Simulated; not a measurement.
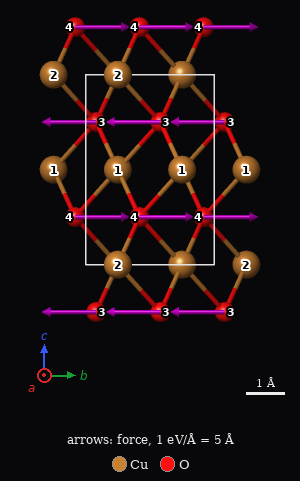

Starting geometry of a crystal of CuO (set up in C2/c) with the computed forces as purple arrows. Style: ball-and-stick. Shown: the conventional cell (2 times the calculation's cell), along the a axis. Lengths and directions refer to the drawn axes.

The run lets cell and atoms move.

These are results of Kohn-Sham DFT of a periodic cell, r2SCAN0, built-in PAW, not measurements.

Input file:
```yaml
crystal:
  lattice:
    - [2.34185, -1.7113, 0.0]
    - [2.34185, 1.7113, 0.0]
    - [-0.8500274268, 0.0, 5.0578693947]
  atoms:
    - { symbol: Cu, position: [0.5, 0.0, 0.5] }
    - { symbol: Cu, position: [0.0, 0.5, 0.0] }
    - { symbol: O, position: [0.4184, 0.5816, 0.75] }
    - { symbol: O, position: [0.5816, 0.4184, 0.25] }
hamiltonian:
  xc: r2scan0
  pseudopotentials: { kind: paw }
kpoints:
  mp_grid: { grid: [5, 5, 3] }
scf:
  occupations: { method: fermi_dirac, width: 0.05 }
output:
  forces: true
  stress: true
relax:
  f_tol: 0.01
  max_steps: 40
  cell: { stress_tol: 0.05 }
```

Launched with:
```bash
dft run input.yaml --threads 2 --pin off --max-ram 5632MiB --backend cpu --events-out ev --progress --plain --runs-dir out
```

Question: Is this structure relaxed? If not, where do the atoms go?

Answer: It isn't relaxed: the largest force vector, on O atoms, is 0.29 eV/Å. The atoms end up moving mostly along the starting forces (cosine between the two patterns 1.00). After 8 accepted moves (12 points after the start) the energy has fallen by 10.1 meV per atom. Largest force component: 0.29 eV/Å at the start, 0.001 eV/Å at the end. Pressure: −4.37 GPa at the start and −0.01 GPa at the end. The line search rejected the trial steps at points 6, 8 of the run, counted from 0. At 2 points the geometry stayed and the basis and grid were re-selected for the new cell (energy shift of 0.3 meV per atom at most each time). The largest moves relative to the cell, 0.15 Å, are those of O3 and O4. O4 goes along +b. Cu stays in place. The volume changes by +1.4 %, with a 4.684 → 4.467 Å (−4.6 %), b 3.423 → 3.619 Å (+5.7 %), c 5.129 → 5.119 Å (−0.2 %), β 99.5° → 96.2°. Near-neighbour distances that change, for instance: Cu1–O3 1.951 → 1.919 Å, Cu1–O3 (another image) 1.961 → 1.941 Å. Among the angles between lasting bonds that change: Cu1–O4–Cu2 145.8° → 134.1°, Cu1–O4–Cu2 108.8° → 113.5°, Cu1–O4–Cu2 104.0° → 108.6°. The space group stays C2/c (No. 15).

Limits of the set-up: the k-point mesh may be coarse for a cell with partly filled bands.

Time and hardware: the r2SCAN0 cell relaxation behind this (4 atoms in its input) took 2.8 min on 2 threads of AMD EPYC 9B45 (Zen 5), with a peak memory of 1.3 GiB. The host was shared, and the program was a development build.
